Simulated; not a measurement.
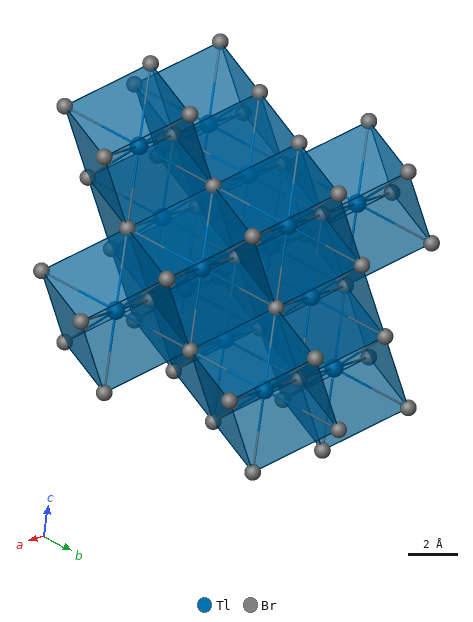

Figure 1. The starting structure (polyhedral view of the cell of the calculation, seen slightly off an axis; polyhedra are completed across the faces of the cell).

## Geometry relaxation, with input and output: TlBr

The run: geometry relaxation of TlBr (Pm-3m, 8 atoms in the cell). Method and program: DFT, PBE, dispersion d3bj, plane waves, PAW.

The structure derives from an entry of the Crystallography Open Database. The run did not end well.

### What the program printed
```
the start keeps a symmetry that the run doesn't impose, so 8 atoms are moved at random by 1.00e-2 Å, to let the relaxation leave a saddle point. relax.escape_saddle: false keeps them in place
Engine: dft, x86_64-unknown-linux-gnu
Pseudopotentials: kind: paw
Pseudopotential: Tl, paw, valence charge 13, recommended cutoff 420 eV (normal), Tl.paw
Pseudopotential: Br, paw, valence charge 7, recommended cutoff 420 eV (normal), Br.paw
Functional definition: PBE
  parameter kappa = 0.804
  parameter beta = 0.06672455060314922
  exchange = pbe_x(kappa = kappa, mu = beta*pi^2/3)
  correlation = pbe_c(beta = beta)
Crystal: 8 atoms, lattice volume = 256.736 Å³
Basis set: ecut = 420 eV, 5017 PW (Γ), exchange–correlation on 96×96×96 points (8 copies of the dense FFT grid, shifted against one another)
Bands: 48, of which v1, the nominal top of the filled ones, is band 40 counted from 1 (39 counted from 0)
Symmetry: 1 space group operations
k-points: 112 of 216 (time reversal used)
Non-local potential: Tl, projectors of the file, l = 0: 2, l = 1: 2, l = 2: 2, l = 3: 1
Non-local potential: Br, projectors of the file, l = 0: 2, l = 1: 2, l = 2: 2
PAW form: soft (Blöchl's): semilocal exchange-correlation on the pseudo side does not see the compensation charge
PAW one-centre angular grid: Tl, 590 points (default); XC on 64 Gauss nodes
PAW one-centre angular grid: Br, 110 points (default); XC on 64 Gauss nodes
Initial density: superposition of atomic densities (neutral atoms: chi_scale 0, normalization atom), corrected by the library's trained network
Initial wavefunctions: pseudopotential atomic-orbital guess
Functional: x = pbe(κ = 0.804, μ = 0.2195149727645171), c = pbe(β = 0.06672455060314922)
SCF iter   1: F=—  HF=-56918.172488 eV  |F-HF|=—  |Δ(HF+E_count)|=         —  Δρ=3.76e-4  dr2=6.42e-4  ethr=1.77e-3  ⟨swp⟩=7.7  Hψ=21073  notcnv=0
preconditioner: auto → Resta (q_TF=auto, 2.246 Å⁻¹)  ε∞=4.4  [insulator: Δε(μ)=1.897 eV  Ē_g=11.272 eV  σ=0.020 eV  W_gap=1.00  n_scr=54 (ndim 8)  ℏωp=20.7 eV  f_vac=0.000  D(μ)=0.00/eV (n_scr^D=0)  ε∞_Penn≈4.4]
SCF iter   2: F=—  HF=-56918.166606 eV  |F-HF|=—  |Δ(HF+E_count)|=   5.88e-3  Δρ=1.95e-4  dr2=1.20e-4  ethr=8.03e-7  ⟨swp⟩=3.3  Hψ=15449  notcnv=0  defer=119
SCF iter   3: F=—  HF=-56918.166734 eV  |F-HF|=—  |Δ(HF+E_count)|=   1.28e-4  Δρ=5.97e-5  dr2=7.27e-6  ethr=1.50e-7  ⟨swp⟩=2.0  Hψ=9590  notcnv=0  defer=119
SCF iter   4: F=—  HF=-56918.166618 eV  |F-HF|=—  |Δ(HF+E_count)|=   1.16e-4  Δρ=1.69e-5  dr2=6.60e-7  ethr=9.08e-9  ⟨swp⟩=2.1  Hψ=9518  notcnv=0  defer=119
iter 5 did not close the SCF: its close was put off for the readings that it lacked (scf_convergence_deferred on its scf_iter line)
SCF iter   5: F=-56918.166619 eV  HF=-56918.166619 eV  |F-HF|=2.32e-8  |Δ(HF+E_count)|=   1.07e-6  Δρ=2.68e-6  dr2=1.47e-8  ethr=8.26e-10  ⟨swp⟩=2.0  Hψ=9590  notcnv=0  defer=119
SCF iter   6: F=-56918.166619 eV  HF=-56918.166619 eV  |F-HF|=2.45e-9  |Δ(HF+E_count)|=   2.52e-8  Δρ=8.22e-7  dr2=1.05e-9  ethr=1.83e-11  ⟨swp⟩=6.7  Hψ=23969  notcnv=0
WARN: dispersion: an atom stands within reach of a switch of its C6 between two reference coordination numbers of its element: through that C6 alone, e_disp changes by 0.025 eV or more while the distances to its neighbours run over a stretch of 0.05 Å that contains this geometry (sites counted from 0 in the run's list of atoms or, in a supercell that it derives, in that cell's: here a list of 8) — site 0 (Tl): coordination number 2.842 (about 2.40 to 3.28 with every neighbour 0.05 Å farther or nearer), switch near 2.436 between the references 2.942 (weight 0.96) and 1.930 (weight 0.04), e_disp changing by some 0.04 eV; site 1 (Tl): coordination number 2.841 (about 2.40 to 3.28 with every neighbour 0.05 Å farther or nearer), switch near 2.436 between the references 2.942 (weight 0.96) and 1.930 (weight 0.04), e_disp changing by some 0.04 eV; site 2 (Tl): coordination number 2.841 (about 2.40 to 3.28 with every neighbour 0.05 Å farther or nearer), switch near 2.436 between the references 2.942 (weight 0.96) and 1.930 (weight 0.04), e_disp changing by some 0.04 eV; site 3 (Tl): coordination number 2.841 (about 2.40 to 3.28 with every neighbour 0.05 Å farther or nearer), switch near 2.436 between the references 2.942 (weight 0.96) and 1.930 (weight 0.04), e_disp changing by some 0.04 eV; some 0.15 eV in sum. This is how the published method behaves, and the energy and the forces stay consistent. Where you compare this geometry's total energy with another's, compare their components.e_disp too, and, where the geometries are yours to choose, keep both on one side of the switch, which a site's coordination number tells: a relaxation that ends in reach of it can search the other side under relax.adjacent_minimum: search, except where no move that the cell, the constraints and the symmetry allow carries the atom there
SCF 1 converged in 6 iterations: F = -56918.166619 eV  dr2 = 1.05e-9
  greatest PAW one-centre occupation: 0.967 electrons in one spin orbital (limit 2), on the Tl atom at site 1 (counted from 0), in its partial waves of l = 2
relax step   1: F+E_penalty+E_count = -56918.16661924 eV  Δ(F+E_penalty+E_count) = +0.000e0 eV  max|allowed force component| = 1.790e-2 eV/Å  Δτ_max = 0.0000 Å  P = -0.019 GPa  Ω = 256.736 Å³  (6 SCF iters, dr2 threshold 1.00e-7 eV, accepted)
Crystal: 8 atoms, lattice volume = 256.596 Å³
Initial density: handed on by an earlier stage of this run
Initial wavefunctions: those handed on with the density
iter 1 solved again at ethr=5.12e-8 eV; its pass at ethr=3.10e-3 eV (dr2=4.10e-5 eV) is discarded
SCF iter   1: F=—  HF=-56918.167000 eV  |F-HF|=—  |Δ(HF+E_count)|=         —  Δρ=1.00e-4  dr2=5.19e-5  ethr=5.12e-8  ⟨swp⟩=3.0  Hψ=24614  notcnv=0
```

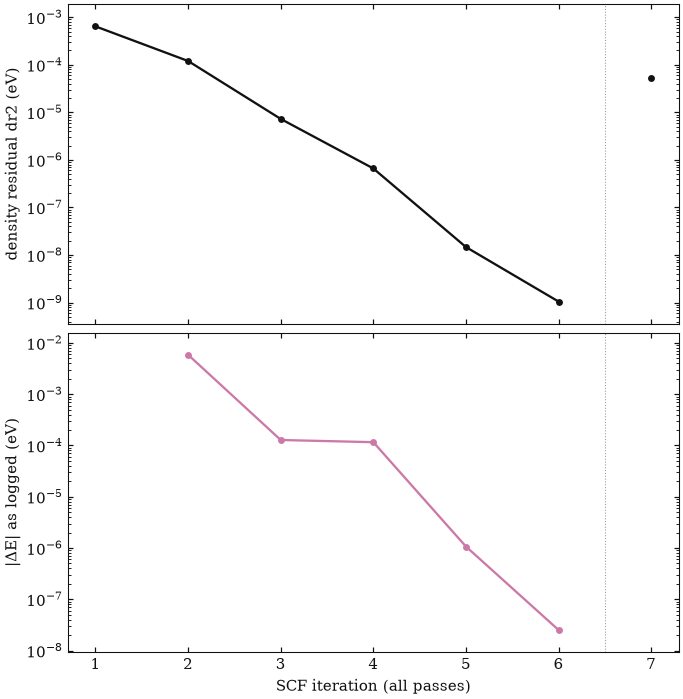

Figure 2. Convergence of the self-consistent field: density residual dr2 and size of the energy change against the SCF iteration. Dotted lines part the SCF passes that the log prints in full.

```
preconditioner: auto → Resta (q_TF=auto, 2.247 Å⁻¹)  ε∞=4.4  [insulator: Δε(μ)=1.901 eV  Ē_g=11.273 eV  σ=0.020 eV  W_gap=1.00  n_scr=54 (ndim 8)  ℏωp=20.7 eV  f_vac=0.000  D(μ)=0.00/eV (n_scr^D=0)  ε∞_Penn≈4.4]
Step cancelled. What follows is not a result of the run: it is the report of the last solve that finished, which converged after 6 SCF iterations.
Free energy (F): -56918.166619 eV
Harris-Foulkes:  -56918.166619 eV  (|F-HF|=2.45e-9)
Internal energy: -56918.166619 eV  (E = F + TS)
E sigma→0 (E₀):  -56918.166619 eV
Fermi energy:    5.865634 eV
--- Per-component energies (eV) ---
  E_band       = -181.241732
  E_kinetic    = 1857.906506
  E_local      = -4936.567331  (includes V_loc(G=0)·N_el)
  E_nonlocal   = 1552.372046
  E_hartree    = 1725.137827
  E_xc         = -1981.913812
  E_vxc        = -982.392157  (∫ρ·V_xc dr)
  E_paw        = -49634.158288  (= ΣΔE_a)
  E_vpaw       = -1122.836469  (= ΣTr[D̂ρ^β])
  E_aug_tail   = 0.000133  (compensation charges beyond the density's cutoff)
  E_ewald      = -5498.781273
  E_disp       = -2.162426  (pairwise vdW)
  E_smearing   = -0.000000  (= −TS)
  E_closure    = 0.000000  (closes the sum)
  Σ components = -56918.166619   (vs F -56918.166619, Δ=0.00e0)
--- Forces (eV/Å), atoms counted from 1 ---
  atom   1  Tl     0.00033595     0.01790389     0.00455314
  atom   2  Tl    -0.00483679    -0.00083577    -0.00594284
  atom   3  Tl     0.00352224    -0.01577562     0.00212701
  atom   4  Tl    -0.00222970     0.00084509    -0.00462504
  atom   5  Br    -0.01125511    -0.00086579    -0.00836575
  atom   6  Br    -0.00373496    -0.00295894     0.00793943
  atom   7  Br     0.00717916     0.00258308     0.00681931
  atom   8  Br     0.01101809    -0.00089523    -0.00250689
  max |Σ_I F_I| component: 1.63e-6 eV/Å
--- Stress (GPa, compression-positive) ---
       -0.019006      -0.000061       0.000269
       -0.000061      -0.018901       0.000074
        0.000269       0.000074      -0.019244
  P = ⅓ Tr σ = -0.0191 GPa (-0.191 kbar)
--- Band table (eV; the first three rows and the last of 112) ---
  k-point 0: bands = ["-8.7205", "-8.3900", "-8.3900", "-8.3899", "-5.1632", "-5.1632", "-5.0942", "-5.0941", "-5.0940", "-5.0368", "-5.0368", "-5.0368", "-5.0366", "-5.0366", "-5.0366", "-5.0009", "-5.0009", "-5.0009", "-4.9959", "-4.9959", "-4.9959", "-4.9476", "-4.9475", "-4.9474", "0.3131", "1.2059", "1.2070", "1.2072", "2.1033", "2.1034", "2.1034", "2.1035", "2.1037", "2.1049", "3.6843", "3.6844", "3.6846", "4.2493", "4.2493", "4.2494", "9.7655", "9.7657", "9.7658", "9.7658", "9.7661", "9.7662", "11.9701", "11.9707"]
  k-point 1: bands = ["-8.6927", "-8.4052", "-8.3870", "-8.3857", "-5.1581", "-5.1501", "-5.0984", "-5.0867", "-5.0859", "-5.0452", "-5.0449", "-5.0397", "-5.0389", "-5.0353", "-5.0339", "-5.0097", "-5.0095", "-5.0086", "-5.0032", "-5.0001", "-4.9987", "-4.9635", "-4.9553", "-4.9552", "0.2129", "0.7169", "0.9289", "0.9501", "2.1950", "2.2472", "2.2484", "2.5243", "2.5435", "2.8302", "3.5589", "3.7412", "3.9168", "4.1417", "4.1438", "4.2356", "9.3224", "9.3788", "9.3802", "9.5382", "9.5464", "9.8335", "11.0316", "11.2812"]
  k-point 2: bands = ["-8.6201", "-8.4526", "-8.3803", "-8.3780", "-5.1445", "-5.1135", "-5.1103", "-5.0714", "-5.0706", "-5.0679", "-5.0662", "-5.0453", "-5.0439", "-5.0306", "-5.0265", "-5.0231", "-5.0188", "-5.0177", "-5.0171", "-5.0103", "-5.0062", "-5.0057", "-4.9746", "-4.9741", "0.0453", "0.2265", "0.6258", "0.6500", "2.4532", "2.6227", "2.6238", "3.2072", "3.2260", "3.2376", "3.8368", "3.8417", "3.8864", "3.9061", "4.1779", "4.3971", "8.6318", "8.8013", "8.8020", "8.8595", "8.8803", "9.5529", "10.0288", "10.7416"]
  k-point 111: bands = ["-8.4978", "-8.4977", "-8.4976", "-8.2130", "-5.1537", "-5.1536", "-5.1536", "-5.1213", "-5.1212", "-5.1212", "-5.0523", "-5.0523", "-5.0523", "-5.0521", "-5.0521", "-5.0520", "-5.0420", "-5.0419", "-5.0419", "-4.9909", "-4.9909", "-4.9908", "-4.9448", "-4.9448", "-0.5126", "-0.5124", "-0.5123", "2.1635", "3.0773", "3.0774", "3.0776", "4.1646", "4.1648", "4.1649", "4.1649", "4.1650", "4.1651", "4.9139", "4.9140", "4.9143", "6.8170", "6.8172", "6.8172", "7.1273", "7.1273", "7.1276", "10.6848", "10.6848"]
End of that report.
Error: SIGTERM received: cancelled by the caller after 1 completed SCF iterations
```

The run was set up as follows.

### Input file
```yaml
crystal:
  lattice:
    - [-4.0038317366, 4.0038317366, 4.0038317366]
    - [4.0038317366, -4.0038317366, 4.0038317366]
    - [4.0038317366, 4.0038317366, -4.0038317366]
  atoms:
    - { symbol: Tl, position: [0.0, 0.0, 0.0] }
    - { symbol: Tl, position: [0.5, 0.5, 0.0] }
    - { symbol: Tl, position: [0.5, 0.0, 0.5] }
    - { symbol: Tl, position: [0.0, 0.5, 0.5] }
    - { symbol: Br, position: [0.5, 0.5, 0.5] }
    - { symbol: Br, position: [0.0, 0.0, 0.5] }
    - { symbol: Br, position: [0.0, 0.5, 0.0] }
    - { symbol: Br, position: [0.5, 0.0, 0.0] }
  symmetry: { detect: false }
basis:
  ecutwfc: 420
kpoints:
  mp_grid: { grid: [6, 6, 6] }
hamiltonian:
  xc: pbe
  dispersion: d3bj
scf:
  occupations: { method: gaussian, width: 0.02 }
output:
  forces: true
  eigenvalues: true
  stress: true
relax:
  adjacent_minimum: "off"
  f_tol: 0.015
  max_steps: 60
  cell: { stress_tol: 0.15 }
```

Launched with:
```bash
dft run input.yaml --threads 1 --pin off --max-ram 2560MiB --backend cpu --events-out ev --progress --plain --runs-dir out
```

### What the run reported

- outcome: stopped at the time limit
- space group (tolerance 0.01 Å): Pm-3m (221)
- hardware: 1 thread of Intel Xeon (Granite Rapids), 192 GiB of memory available, shared host
- wall time: 77 s
- peak memory: 1.2 GiB

### Diagnosis

Settings chosen away from the usual ones: crystal.symmetry set to {"detect": false}. The run was cut off by its time limit, so the output is incomplete.
